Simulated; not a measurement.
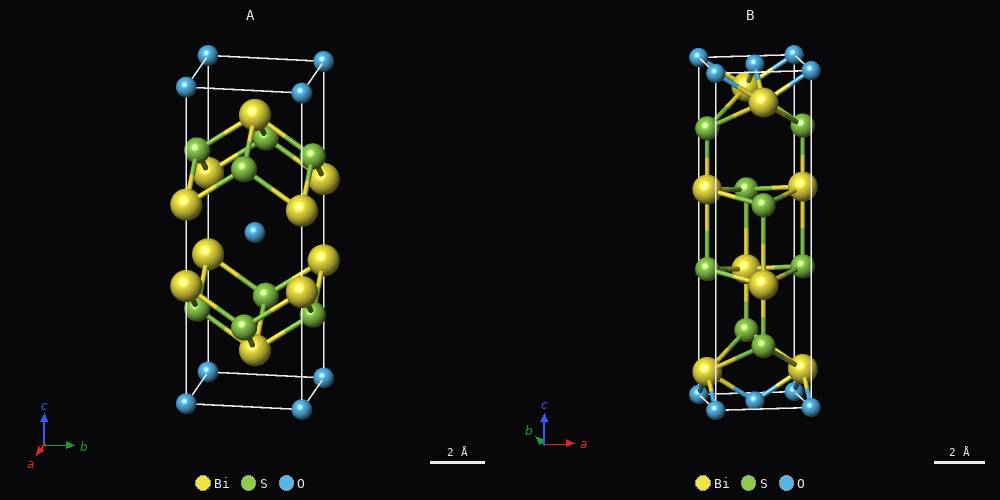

Two structures of Bi$_{2}$S$_{2}$O, each relaxed to rest (conventional cells in solid outline, small ones repeated, not to one scale). Method: DFT PBEsol, scalar-relativistic, plane waves, PAW, without spin polarisation.

**Give the type and space group of each.**

A: ThCr₂Si₂ type, I4/mmm. B: 10 atoms a cell on a primitive tetragonal lattice, P4/nmm.

**Which of the two does the method prefer?**

B is lower, by 952 meV/atom at this level of theory (energies at zero smearing). Volumes: A 24.2, B 21.5 Å³/atom.

One or both may be structure types tried for this composition rather than known phases.

Timing: of two timed runs behind this (PBEsol cell relaxation), the shorter took 2.4 min of wall time and the longer 2.7 min, on one thread of Arm Neoverse V1. Shared hosts; development build.
